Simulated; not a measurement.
# W: geometry relaxation (part 3 of 3)

The same run, continued: W (Fm-3m, 1 atom in the cell); DFT, LDA, plane waves, PAW, no spin polarisation; cutoff 420 eV, 18×18×18 k-mesh, Gaussian smearing of 0.1 eV. The structure derives from an entry of the Crystallography Open Database. Some settings of this run were made unusual or wrong on purpose.

Geometry of the input (Å; fractional positions):
```
0.0000  2.0185  2.0185
2.0185  0.0000  2.0185
2.0185  2.0185  0.0000
W  0.0000  0.0000  0.0000
```

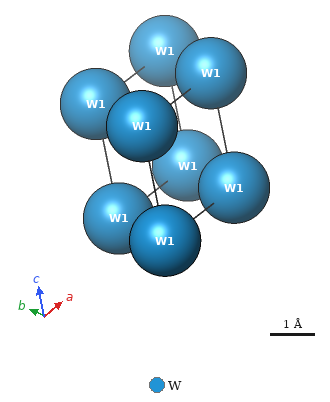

Fig. 1: The geometry at step 3 of the log (spheres-only view of the cell of the calculation, seen slightly off an axis; atoms are numbered from 1 in the order of the input).

### Output, continued
```
--- Per-component energies (eV) ---
  E_band       = -80.726826
  E_kinetic    = 451.664769
  E_local      = -599.177834  (includes V_loc(G=0)·N_el)
  E_nonlocal   = 6.898006
  E_hartree    = 214.715279
  E_xc         = -265.290141
  E_vxc        = -239.265174  (∫ρ·V_xc dr)
  E_paw        = -8309.775267  (= ΣΔE_a)
  E_vpaw       = -130.277069  (= ΣTr[D̂ρ^β])
  E_aug_tail   = -0.000069  (compensation charges beyond the density's cutoff)
  E_ewald      = -1628.667601
  E_core_change = 0.283153  (= ΣΔE_core)
  E_smearing   = -0.005450  (= −TS)
  E_closure    = -0.000000  (closes the sum)
  Σ components = -10129.355154   (vs F -10129.355154, Δ=0.00e0)
--- Forces (eV/Å), atoms counted from 1 ---
  atom   1  W     -0.00000000     0.00000000     0.00000000
  max |Σ_I F_I| component: 3.12e-31 eV/Å
--- Stress (GPa, compression-positive) ---
        0.023564      -0.000000      -0.000000
       -0.000000       0.023564      -0.000000
       -0.000000      -0.000000       0.023564
  P = ⅓ Tr σ = 0.0236 GPa (0.236 kbar)
--- Band table (eV; the first three rows and the last of 195) ---
  k-point 0: bands = ["-51.4196", "-15.0036", "-15.0036", "-15.0036", "12.8970", "21.4290", "21.4290", "21.4290", "24.7301", "24.7301", "35.0448"]
  k-point 1: bands = ["-51.4156", "-15.0474", "-15.0091", "-15.0091", "13.0415", "21.3185", "21.4974", "21.4974", "24.6658", "24.6658", "35.3327"]
  k-point 2: bands = ["-51.4042", "-15.1725", "-15.0249", "-15.0249", "13.4581", "21.0353", "21.6755", "21.6755", "24.5211", "24.5211", "36.1019"]
  k-point 194: bands = ["-51.2433", "-15.9542", "-15.8198", "-15.5101", "18.0459", "19.4548", "20.5922", "23.5163", "28.2247", "32.8459", "32.9416"]
--- Relaxed structure (4 steps of the walk, 3 accepted, 1 SCFs on fresh bases) ---
  F+E_penalty+E_count = -10129.35515413 eV   max|allowed force component| = 0.000e0 eV/Å   (the final SCF, on the basis selected at the relaxed cell)
  cell:  # Å, volume = 15.6731 Å³
    - [2.9298388873496954e-34, 1.9862856191412313, 1.9862856191412313]
    - [1.9862856191412313, 9.553822877331918e-35, 1.9862856191412313]
    - [1.9862856191412313, 1.9862856191412313, 1.9744566627470413e-34]
  atoms:
    - { symbol: W, position: [0.0, 0.0, 0.0] }
```

### Trajectory as extended XYZ (Å, eV, eV/Å), 5 frames, from step=1 to step=5
```
1
Lattice="0.0000 2.0185 2.0185 2.0185 0.0000 2.0185 2.0185 2.0185 0.0000" Properties=species:S:1:pos:R:3:forces:R:3 step=1 energy=-10129.32061 pressure_GPa=-13.69
W     0.0000    0.0000    0.0000    0.0000   0.0000   0.0000
1
Lattice="0.0000 1.9201 1.9201 1.9201 0.0000 1.9201 1.9201 1.9201 0.0000" Properties=species:S:1:pos:R:3:forces:R:3 step=2 energy=-10129.18637 pressure_GPa=38.61 accepted=F
W     0.0000    0.0000    0.0000    0.0000   0.0000   0.0000
1
Lattice="0.0000 1.9908 1.9908 1.9908 0.0000 1.9908 1.9908 1.9908 0.0000" Properties=species:S:1:pos:R:3:forces:R:3 step=3 energy=-10129.35460 pressure_GPa=-2.09
W     0.0000    0.0000    0.0000    0.0000   0.0000   0.0000
1
Lattice="0.0000 1.9863 1.9863 1.9863 0.0000 1.9863 1.9863 1.9863 0.0000" Properties=species:S:1:pos:R:3:forces:R:3 step=4 energy=-10129.35532 pressure_GPa=0.03
W     0.0000    0.0000    0.0000    0.0000   0.0000   0.0000
1
Lattice="0.0000 1.9863 1.9863 1.9863 0.0000 1.9863 1.9863 1.9863 0.0000" Properties=species:S:1:pos:R:3:forces:R:3 step=5 energy=-10129.35515 pressure_GPa=0.02
W     0.0000    0.0000    0.0000    0.0000   0.0000   0.0000
```

### Outcome

| quantity | value |
| --- | --- |
| outcome | converged |
| space group (tolerance 0.01 Å) | Fm-3m (225) |
| electrons treated | 14 |
| free energy | −10129.3552 eV |
| Fermi energy | 22.052 eV |
| gap on the k-point mesh | none (metallic) |
| pressure | 0.02 GPa |
| final volume | 15.67 Å³ |
| largest force (length of the vector) at the end | under 0.001 eV/Å |
| final cell | a = 2.809 Å, b = 2.809 Å, c = 2.809 Å, α = 60.00°, β = 60.00°, γ = 60.00° |
| hardware | 1 thread of Arm Neoverse V2, 24 GiB of memory available, shared host |
| wall time | 38 s |
| peak memory | 0.35 GiB |

A setting was made wrong on purpose: mixing far too weak (`scf.mixing`). The run converged; whether the setting changed the result can't be told without a sound run beside it. The electronic state found may not be the lowest one.
